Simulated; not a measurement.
PdRh

Space group R-3m; the calculation finds a residual pressure of about −8 GPa at this fixed cell. The cell comes from a database of computed structures, not from a measurement.

The calculation's input:

```
crystal:
  lattice:
    - [-1.3792149729, 2.3888704077, 0.0]
    - [-2.7584299458, 0.0, 0.0]
    - [-1.3792149729, 0.7962901359, 4.4952460509]
  atoms:
    - { symbol: Pd, position: [0.0, 0.0, 0.0] }
    - { symbol: Rh, position: [0.5, 0.5, 0.5] }
basis:
  ecutwfc: 500
  fft_grid_basis: typed
kpoints:
  mp_grid: { grid: [15, 15, 14] }
hamiltonian:
  xc: r2scan
  pseudopotentials: { kind: paw }
scf:
  occupations: { method: gaussian, width: 0.05 }
output:
  forces: true
  stress: true
  eigenvalues: true
  bader: true
  write_density: true
  volumetric_format: npy
  elf: true
```

Command:

```sh
dft run input.yaml --threads 1 --pin off --max-ram 2560MiB --backend cpu --events-out ev --progress --plain --runs-dir out
```

The picture shows the conventional cell (a = 2.76 Å, b = 2.76 Å, c = 13.49 Å, α = 90.00°, β = 90.00°, γ = 120.00°).

All numbers below come from DFT r2SCAN, scalar-relativistic, plane waves, PAW.

Predict the deformation density (crystal less neutral atoms): where will charge gather?

Pd–Rh (2.75 Å): Δρ is +0.05 e/Å³ at the midpoint. Pd–Pd (2.76 Å): Δρ is +0.04 e/Å³ at the midpoint. Rh–Rh (2.76 Å): Δρ is +0.05 e/Å³ at the midpoint. Over the whole cell, outside the masked cores, the largest gain, 0.06 e/Å³, lies 1.7 Å from a palladium nucleus and 1.7 Å from a rhodium one, and the largest loss lies at the edge of the masked core of Pd. In all about 0.33 e an atom is rearranged against the free atoms.

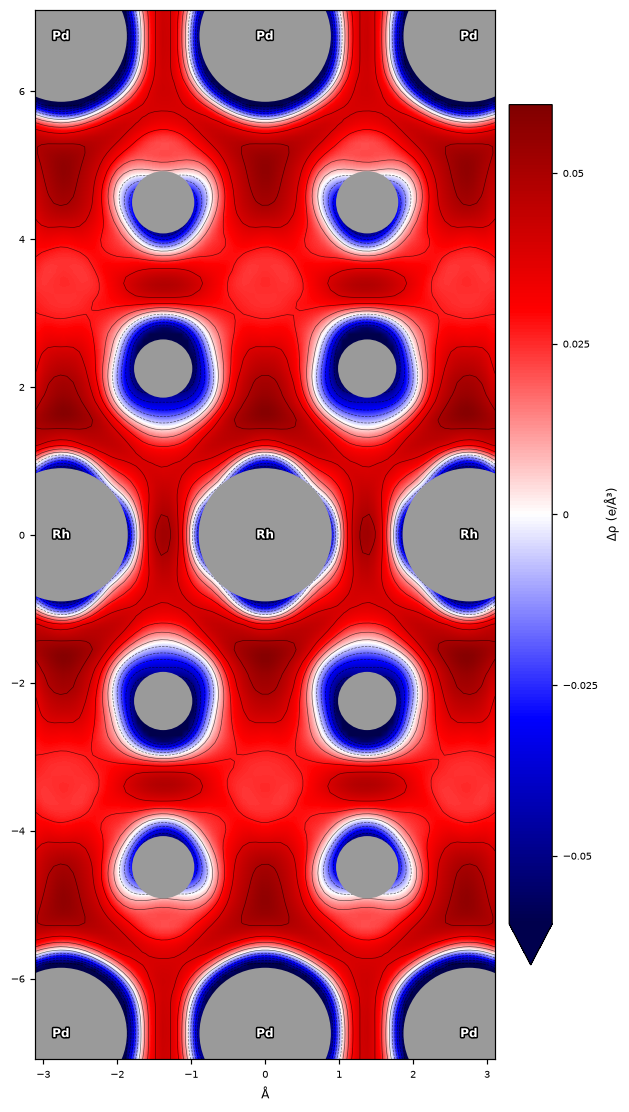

Computed deformation density: a map on the (010) plane of the conventional cell, with grey discs over the atomic cores.

Cores are masked to 0.9 Å (Pd) and 0.9 Å (Rh).

Core electrons are frozen (PAW), so the fields are smoothed inside the atomic spheres.

Timing: the run behind this (2 atoms in its input) took 99 s of wall time on one thread of Arm Neoverse V1, with a peak memory of 0.81 GiB. The host was shared, so the time is rough. The program was a development build.
